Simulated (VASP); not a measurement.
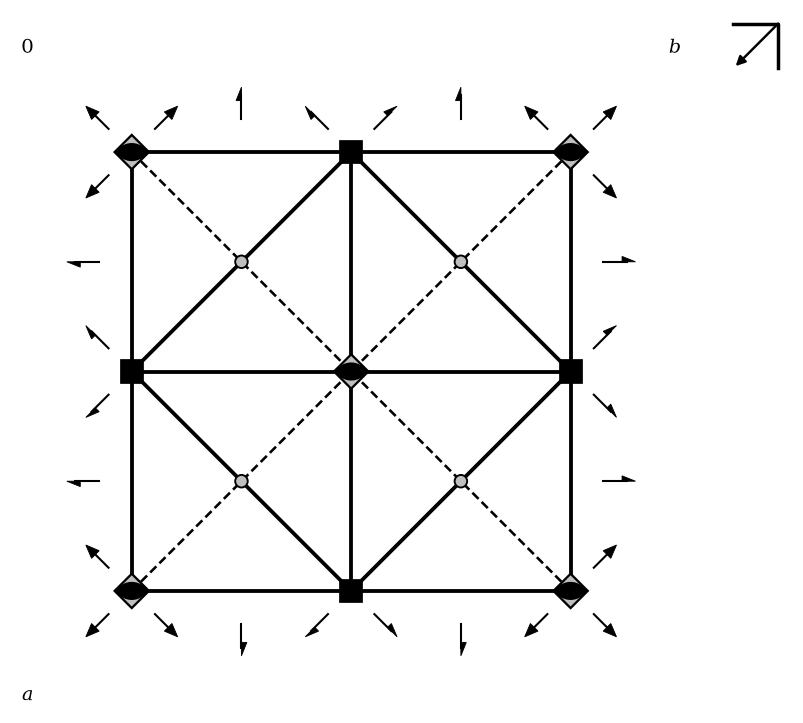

Symmetry elements of a space group, projected down c, computed from the operations of a computed or model structure of composition DyCuAs2.

Symbols follow the International Tables: origin at the upper left, the third axis towards the viewer; heavy, dashed, dotted, dash-dotted and dash-dot-dot lines are mirror, in-plane glide, out-of-plane glide, diagonal (n; with arrows d) and double (e) glide planes seen edge on; arrows at the rim are 2 (full head) and 2₁ (half head) axes in the plane; the corner sign is a plane parallel to the page; fractions are heights. Handed screw axes carry their printed symbol instead of tails.

Identify the space group.

Answer. No. 129, P4/nmm, origin choice 1; primitive tetragonal, point group 4/mmm, 16 general positions a cell.

List the elements shown.

Answer. −4 axes along c at (0, 0; inversion point at height 0), (1/2, 1/2; inversion point at height 0); 4 axes along c at (0, 1/2), (1/2, 0); inversion centres at (1/4, 1/4), (1/4, 3/4), (3/4, 1/4), (3/4, 3/4); in-plane glide planes holding c and [1 1 0] or [−1 1 0]; mirror planes holding c and [1 1 0] or [−1 1 0]; mirror planes normal to a, at x = 0, 1/2; mirror planes normal to b, at y = 0, 1/2; an n glide plane normal to c at height 0; 2 axes along [1 1 0] at height 0; 2 axes along [−1 1 0] at height 0; 2₁ axes along [1 1 0] at height 0; 2₁ axes along [−1 1 0] at height 0; 2₁ axes along a at height 0; 2₁ axes along b at height 0. Heights repeat every half period; positions are (a, b) fractions, modulo 1.

The PBE single point behind this (8 atoms in its input) took 39 min of wall time on one MPI rank of Intel Xeon Platinum 8488C (Sapphire Rapids). Launch command: `mpirun -np 1 vasp_std > vasp.out`. The host was shared with other jobs, which can slow a run.
